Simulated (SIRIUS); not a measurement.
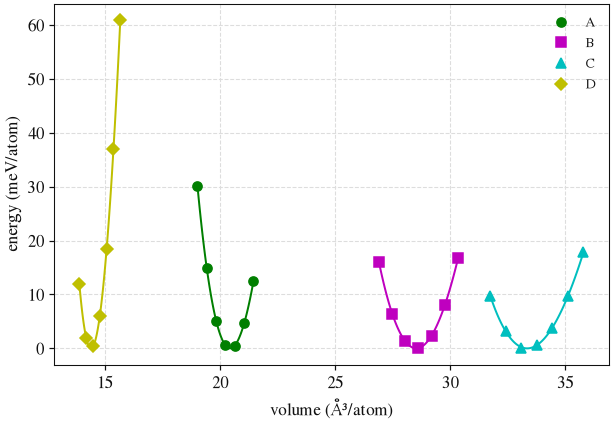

The picture above shows the energy against volume, with one curve for each compound, for AlP, GaSb, HfN and MgTe (all in space group F-43m (No. 216)). The labels are replaced by letters.

How it was computed, with SIRIUS 7.12.0: all-electron LAPW DFT, no spin polarisation; energies at scaled volumes of the given cell, shape and fractions fixed, counted from the fit's minimum, third-order Birch-Murnaghan fit. Level: PBEsol.

occupations Fermi–Dirac; smearing width 0.05 eV; potentials all electron FP LAPW.

Q: Which letter stands for which compound?

A: A: AlP; B: GaSb; C: MgTe; D: HfN.

Run times: 4 timed runs behind this (PBEsol equation of state; inputs of 2 atoms) needed 3.5 to 17 min of wall time each, on one thread of various Arm Neoverse and Intel Xeon processors. The hosts were shared, so the times are rough.
